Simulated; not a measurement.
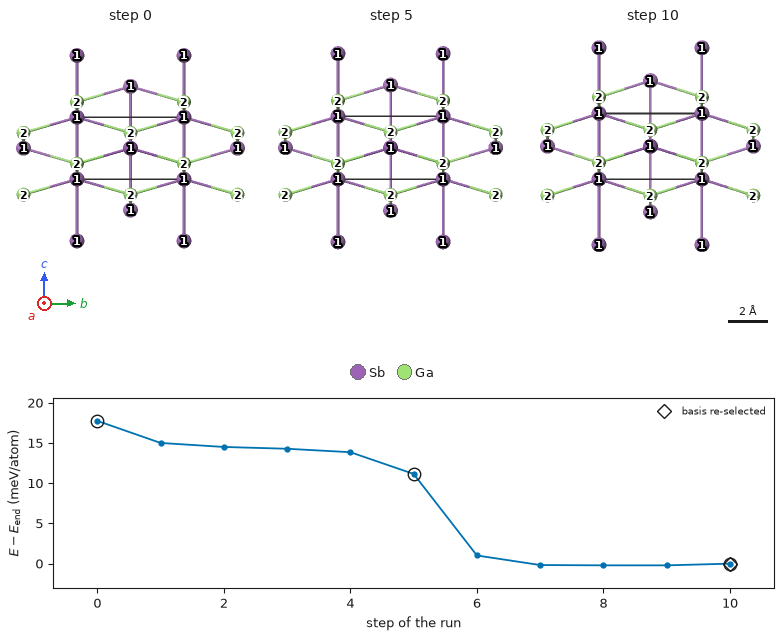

Frames of a relaxation of solid GaSb (set up in I-4m2), marked on the history of the run. A ball-and-stick model of the conventional cell (2 times the calculation's cell), seen along the a axis. Lengths and directions refer to the drawn axes.

The run lets cell and atoms move.

These are results of Kohn-Sham DFT of a periodic cell, HSE03, built-in PAW, not measurements.

Input
```yaml
crystal:
  lattice:
    - [-2.753434, 2.753434, 1.590707]
    - [2.753434, -2.753434, 1.590707]
    - [2.753434, 2.753434, -1.590707]
  atoms:
    - { symbol: Sb, position: [0.0, 0.0, 0.0] }
    - { symbol: Ga, position: [0.75, 0.25, 0.5] }
hamiltonian:
  xc: { exchange: pbe, correlation: pbe, exx: { coeff: 0.25, omega: 0.3 } }
  pseudopotentials: { kind: paw }
kpoints:
  mp_grid: { grid: [5, 5, 5] }
scf:
  occupations: { method: fermi_dirac, width: 0.05 }
output:
  forces: true
  stress: true
  eigenvalues: true
relax:
  f_tol: 0.01
  max_steps: 40
  cell: { stress_tol: 0.05 }
```

**What happens along the run?**

The energy falls by 17.8 meV per atom in 9 accepted moves (10 points after the start). All forces vanish by symmetry, so only the cell relaxes. Pressure: −1.35 GPa at the start and −0.01 GPa at the end. At 1 point the geometry stayed and the basis and grid were re-selected for the new cell (energy shift of 0.2 meV per atom at most each time). The atoms keep their places relative to the cell (all moves are under 0.005 Å). The volume changes by −1.6 %, with a = b 5.507 → 5.299 Å (−3.8 %), c 3.181 → 3.380 Å (+6.2 %). Among the contacts that change: Sb1–Sb1 3.181 → 3.380 Å, Sb1–Ga2 2.866 → 2.781 Å. Bond angles that change, for instance: Ga2–Sb1–Ga2 147.8° → 144.6°, Sb1–Ga2–Sb1 147.8° → 144.6°. The space group stays I-4m2 (No. 119). The run took 2 min on 1 × NVIDIA H100 80GB HBM3 with 2 threads of AMD EPYC 7R13 Processor (Zen 3) (shared host), peak memory 2.3 GiB. Energy changes below include the shifts from bases selected anew. From step 0 to 5: volume −2.0 %, energy −6.6 meV per atom. From step 5 to 10: volume +0.3 %, energy −11.2 meV per atom.

```csv
step,"E − E(0), meV/atom","pressure, GPa","volume, Å³/atom",note
0,0.00,-1.35,24.120,
1,-2.75,0.62,23.294,
2,-3.24,0.01,23.542,
3,-3.47,-0.08,23.586,
4,-3.90,-0.13,23.604,
5,-6.60,-0.44,23.645,
6,-16.74,-0.39,23.750,
7,-17.93,0.13,23.645,
8,-17.97,0.03,23.701,
9,-17.97,0.00,23.726,
10,-17.76,-0.01,23.726,"same geometry, new basis"
```
